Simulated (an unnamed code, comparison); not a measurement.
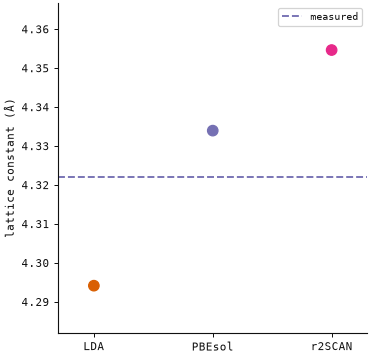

Caption: Lattice constant a (P6_3/mmc, standard setting) by several levels of theory beside the measured value for AuSn (NiAs-type hexagonal), space group P6_3/mmc (No. 194).

The measurement: literature experimental structure.

Settings: LDA: 420 eV, k mesh 12×12×8, own relaxed cell; PBEsol: 420 eV, k mesh 12×12×8, own relaxed cell; r2SCAN: 500 eV, k mesh 12×12×8, own relaxed cell.

The measured value is 4.322 Å. Nearest: PBEsol. From nearest to farthest: PBEsol 4.334 (+0.3 %); LDA 4.294 (−0.6 %); r2SCAN 4.355 (+0.8 %) (values in Å). The measurement lies within the span of the levels.

How it was computed, with the unnamed code: density functional and related methods for the ideal system with static nuclei, beside a published experiment.

Caveats: measured value quoted from an earlier experiment; about the measurement: Literature experimental structure used as DFT input; measurement temperature not given; about the measurement and the calculation: same lattice constant of the same NiAs-type phase; measurement temperature not given, computed for static nuclei.

Notes kept with the whole set of runs made for this paper; some concern runs or levels that aren't shown here:
- Levels not marked +SOC leave out spin-orbit coupling, which matters for the bands of elements this heavy.
- Cells, moduli and phonons were computed without spin-orbit coupling.
- The levels differ in their occupations: smearing of 0.1 eV for LDA, PBEsol, r2SCAN, PBEsol+SOC; smearing of 0.15 eV for PBEsol, r2SCAN.
- A check of the database entry that serves as start cell says: 0.1 to 0.3 % short, probably kX units; entry of 1963. It is no reference to that extent; relaxed levels don't depend on it.
- Plain PBE (with or without D3, U or spin-orbit coupling) is not among the levels shown.

Wall times with 4 atoms in the input, where recorded: LDA single point, 4.5 s; r2SCAN cell relaxation, 25 s; LDA cell relaxation, 69 s; PBEsol cell relaxation, 76 s. They ran on 2 threads of various AMD EPYC, Arm Neoverse and Intel Xeon processors. Launch command: `dft run input.yaml --threads 2 --pin off --max-ram 5120MiB --backend cpu --events-out ev --progress --plain --runs-dir out`. Each time covers all that its run computed. The hosts were shared with other jobs. The unnamed code was a development build.
